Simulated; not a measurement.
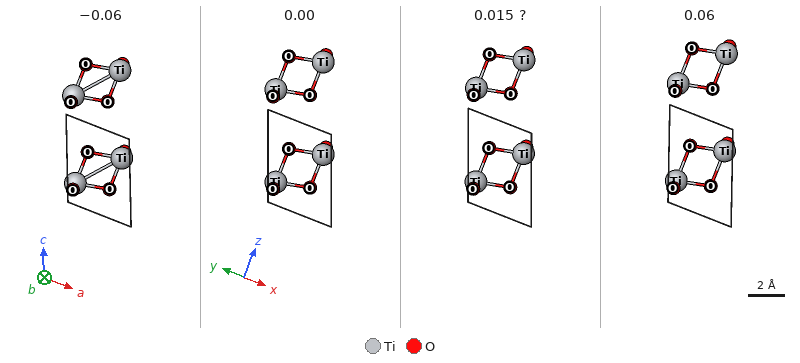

A scan of a crystal of TiO$_{2}$ (I4_1/amd): the cell is strained along z alone, with the atoms kept at their fractional coordinates. x, y and z are the Cartesian axes of the input. A ball-and-stick model of the cell of the calculation, repeated 1 × 2 × 2 with one cell outlined, seen along the b axis.

Method: DFT r2SCAN, scalar-relativistic, plane waves, PAW. Settings: plane-wave cutoff 500 eV; k-point mesh 6 × 6 × 6; occupations gaussian; smearing width 0.05 eV; no spin polarisation. Energies (free energies at the smearing named) are counted from the relaxed crystal.

| strain | E − E(ref) (meV/atom) |
| --- | --- |
| −0.060 | 66.2 |
| −0.045 | 35.0 |
| −0.030 | 14.7 |
| 0.000 | 0.0 |
| 0.015 | ? |
| 0.045 | 24.8 |
| 0.060 | 41.8 |

Question: Estimate the missing energy from the other rows, and compare with the calculation.

Answer: A straight line between the two neighbours gives 8.3 meV/atom. A cubic through the four nearest rows (−0.030, 0.000, 0.045, 0.060) gives, with Lagrange weights, (−0.1000)(14.7) + (0.7500)(0.0) + (0.6000)(24.8) + (−0.2500)(41.8) = 3.0 meV/atom. The calculation gives 3.1 meV/atom, so the cubic is 0.1 meV/atom too low and the straight line 5.2 meV/atom too high, as the curve bends upwards here.

The whole profile:

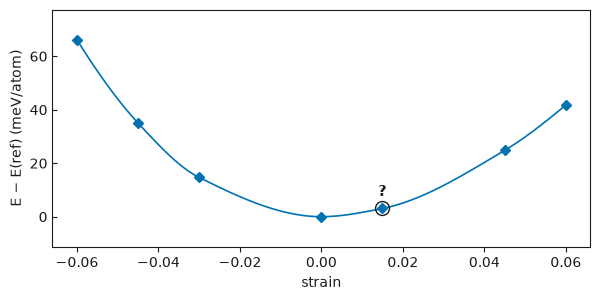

Cost: 7 of the runs behind this (r2SCAN single point; inputs of 6 atoms) took 35 to 53 s of wall time each (median 37 s), on one thread of Intel Xeon at 2.5 GHz (Skylake/Cascade Lake). Launch command: `dft run input.yaml --threads 1 --pin off --max-ram 2560MiB --backend cpu --events-out ev --progress --plain --runs-dir out`. The hosts were shared with other jobs. The program was a development build.
